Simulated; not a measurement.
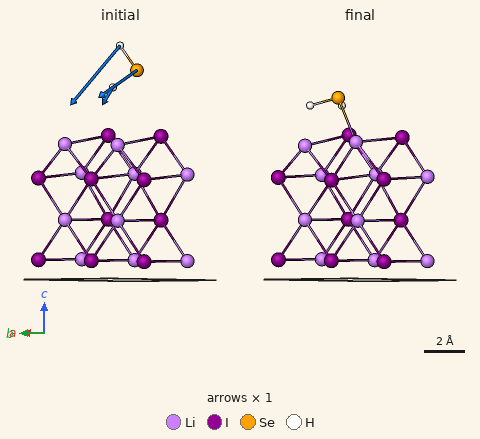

The structure of a slab of composition Li$_{8}$H$_{2}$SeI$_{8}$ (cut from the Fm-3m phase) before (left) and after (right) a constrained relaxation, at one scale. The blue arrows give the displacements, at their true length.

Style: ball-and-stick. Shown: the cell of the calculation, outlined in the plane, without the vacuum (origin shifted), from a free direction.

Case: 1 H2Se a cell, tilted, over a hollow Li-I site. The slab is the (1 1 0) face of LiI with H2Se on it. 8 atoms are held fixed.

These are results of DFT PBE+D3(BJ), scalar-relativistic, plane waves, PAW, not measurements.

Input
```yaml
crystal:
  lattice:
    - [8.289455288, 0.0, 0.0]
    - [0.0, 5.8615300465, 0.0]
    - [0.0, 0.0, 26.355491466]
  atoms:
    - { symbol: Li, position: [0.25, 0.5, 0.3035420534] }
    - { symbol: Li, position: [0.75, 0.5, 0.3035420534] }
    - { symbol: I, position: [0.25, 0.0, 0.3035420534] }
    - { symbol: I, position: [0.75, 0.0, 0.3035420534] }
    - { symbol: Li, position: [0.5, 0.0, 0.3821732497] }
    - { symbol: Li, position: [0.0, 0.0, 0.3821732497] }
    - { symbol: I, position: [0.5, 0.5, 0.3821732497] }
    - { symbol: I, position: [0.0, 0.5, 0.3821732497] }
    - { symbol: Li, position: [0.75, 0.5, 0.4716955502] }
    - { symbol: Li, position: [0.25, 0.5, 0.4716955502] }
    - { symbol: I, position: [0.75, 0.0, 0.4625751178] }
    - { symbol: I, position: [0.25, 0.0, 0.4625751178] }
    - { symbol: Li, position: [0.0, 0.0, 0.5294639508] }
    - { symbol: Li, position: [0.5, 0.0, 0.5294639508] }
    - { symbol: I, position: [0.0, 0.5, 0.5452502976] }
    - { symbol: I, position: [0.5, 0.5, 0.5452502976] }
    - { symbol: Se, position: [0.6780217222, 0.5599597461, 0.6732691586] }
    - { symbol: H, position: [0.75, 0.75, 0.6401071893] }
    - { symbol: H, position: [0.7453938318, 0.6744057119, 0.7212439802] }
basis:
  ecutwfc: 420
kpoints:
  mp_grid: { grid: [2, 3, 1] }
hamiltonian:
  xc: pbe
  dispersion: d3bj
scf:
  occupations: { method: gaussian, width: 0.05 }
output:
  forces: true
  eigenvalues: true
  write_density: true
  write_potential: true
  elf: true
  volumetric_format: npy
relax:
  adjacent_minimum: "off"
  f_tol: 0.04
  max_steps: 100
  constraints: [{ sites: [0, 1, 2, 3, 4, 5, 6, 7] }]
efield:
  axis: 3
  dipole_correction: true
  ramp_width: 0.04
```

Command:
```bash
dft run input.yaml --threads 4 --pin off --max-ram 10240MiB --backend cpu --events-out ev --progress --plain --runs-dir out
```

What changed between the two?

The largest move is that of H19, 4.28 Å at 45° to the normal (−c side). By element the largest moves are H 4.28 Å, Se 2.92 Å, Li 0.20 Å, I 0.11 Å. The cell doesn't change. Near-neighbour distances that change, for instance: Li14–Se17 4.816 → 2.663 Å, I12–Li14 2.721 → 2.885 Å, Li10–I15 2.838 → 2.973 Å, I7–Li9 3.140 → 3.055 Å. New bonds form: Li14–Se17 (4.82 → 2.66 Å). Bond angles that change, for instance: I12–Li14–I16 95.2° → 89.1°, I11–Li14–I12 99.2° → 93.4°, Li10–I16–Li14 84.5° → 90.2°. The energy falls by 0.557 eV per cell of the calculation in 31 accepted moves (33 points after the start). Largest force component: 1.2 eV/Å at the start, 0.017 eV/Å at the end. The line search rejected the trial step at point 7 of the run, counted from 0. 1 step only repeated the SCF at the same geometry.

Limits of the set-up: the periodic images lie only 5.9 Å apart, so the values are limited by the cell's size.

The PBE+D3(BJ) relaxation behind this (19 atoms in its input) took 11 min of wall time on 4 threads of Arm Neoverse V2, with a peak memory of 2.4 GiB. The host was shared with other jobs. The program was a development build.
